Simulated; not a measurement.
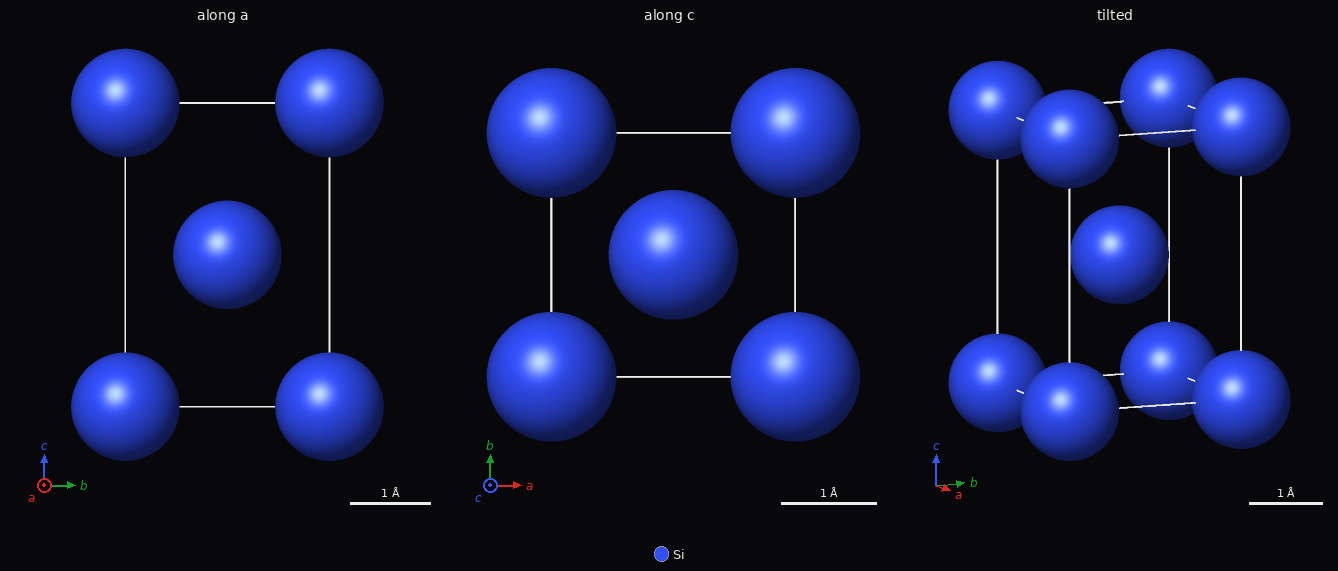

Spheres-only model, viewed along the a axis, along the c axis and slightly off an axis. The edges of the conventional unit cell are marked.

- The element is silicon.
- The structure has I4/mmm (No. 139) symmetry and a body-centred tetragonal lattice.
- The cell holds two atoms.

It derives from a structure listed in the Materials Project. The cell was then strained or its atoms displaced on purpose. The program was used for an electronic-structure calculation on it.

At this level of theory the cell isn't at rest (compressed, at 10 GPa), so its distances can differ from those at equilibrium, the more so the softer the solid.

Time and hardware: the r2SCAN single point behind this took 4.6 s (wall time) on one thread (processor not recorded). The program was a development build.
